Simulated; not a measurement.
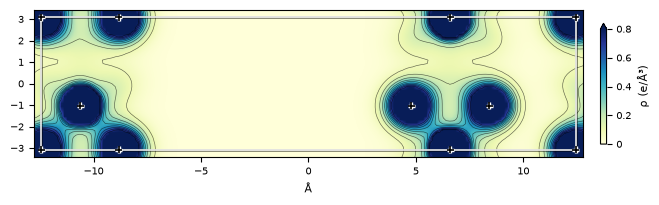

The valence pseudo-density on a plane through atoms (crosses mark nuclei in the plane).

Method: DFT PBE, scalar-relativistic, plane waves, PAW.

Candidates:
A. SiGe5, a = 9.22 Å, b = 9.22 Å, c = 9.22 Å, α = 90.00°, β = 90.00°, γ = 90.00°. Space group F-43m; a structure taken from a database or generated by program, which may or may not match a known phase.
B. Te2Mo, a = 3.56 Å, b = 3.56 Å, c = 24.87 Å, α = 90.00°, β = 90.00°, γ = 120.00°. Space group P-3m1; a structure taken from a database or generated by program, which may or may not match a known phase; computed without spin polarisation.

Which candidate gave the map?

Candidate B: Te2Mo on the (110) plane of the conventional cell, which holds Te and Mo. Te–Mo (2.74 Å): the density is about 0.44 e/Å³ at the midpoint.

Wall time of the runs with 6 atoms in the input: PBE single point, 2.6 min; PBE cell relaxation, 3.8 min. They ran on one thread of Arm Neoverse V1. Each time covers all that its run computed. The hosts were shared, and the program was a development build.
